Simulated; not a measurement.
System: LaSF, space group P4/nmm (No. 129).

Structure:
```cif
data_structure
_symmetry_space_group_name_H-M 'P 1'
_symmetry_Int_Tables_number 1
_cell_length_a 4.1158
_cell_length_b 4.1158
_cell_length_c 7.1449
_cell_angle_alpha 90.000
_cell_angle_beta 90.000
_cell_angle_gamma 90.000
_cell_volume 121.03
loop_
_atom_site_label
_atom_site_type_symbol
_atom_site_fract_x
_atom_site_fract_y
_atom_site_fract_z
_atom_site_occupancy
La1 La 0.50000 0.00000 0.23113 1
La2 La 0.00000 0.50000 0.76887 1
S1 S 0.50000 0.00000 0.65018 1
S2 S 0.00000 0.50000 0.34982 1
F1 F 0.00000 0.00000 0.00000 1
F2 F 0.50000 0.50000 0.00000 1
```

How it was computed, with an electronic-structure code: plane-wave density functional theory, PAW datasets, Gaussian smearing 0.05 eV: equation of state, the given zero-pressure cell scaled in volume with shape and atoms relaxed (as far as symmetry leaves them free). Level: BLYP, no spin polarisation. The state reached is without moments.

exact exchange fraction 0; fraction rule fixed; exchange screening 0 1/Å; wave cutoff 420 eV; k mesh 6×6×4.

V(given) is 20.17 Å³/atom.

What does the calculation give for the energy above the given cell and pressure against V/V(given)? The V/V(given) takes the values 0.96, 0.98, 1.00, 1.02, 1.04.

The energy above the given cell is 9.06 meV/atom at V/V(given) 0.96 and 7.82 meV/atom at 1.04; the lowest computed point is at V/V(given) 1.00 (0.00 meV/atom). The pressure falls from 3.72 GPa at V/V(given) 0.96 to −3.01 GPa at 1.04, and changes sign near 1.00. The bulk modulus is 83.4 GPa. The bulk modulus pressure slope is 4.21.

```
V/V(given)  energy above the given cell (meV/atom)  pressure (GPa)
      0.96                                    9.06            3.72
      0.98                                    2.20            1.77
      1.00                                    0.00            0.00
      1.02                                    2.02           -1.58
      1.04                                    7.82           -3.01
```

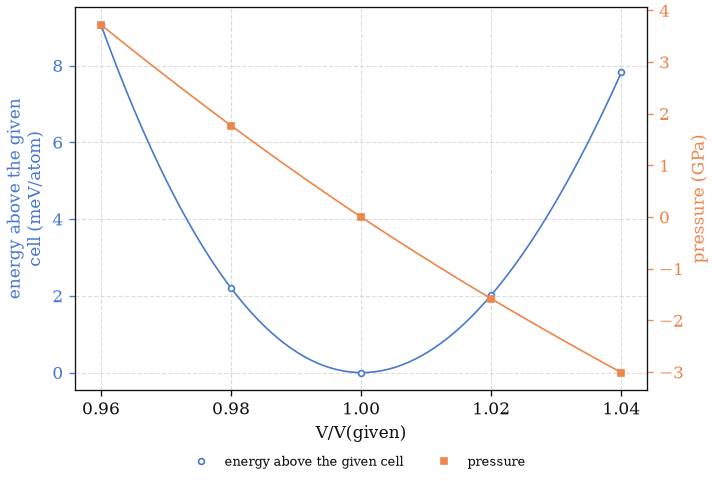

Keep in mind: no spin-orbit coupling, which matters for these elements.

Timing: 5 of the runs behind this (BLYP fixed-volume relaxation; inputs of 6 atoms) took 2.3 to 4.5 s of wall time each (median 4.1 s), on 8 threads of Arm Neoverse V2. Launch command: `dft run input.yaml --threads 8 --pin off --max-ram 12288MiB --backend cpu --events-out ev --progress --plain --runs-dir out`. The hosts were shared, and the program was a development build.
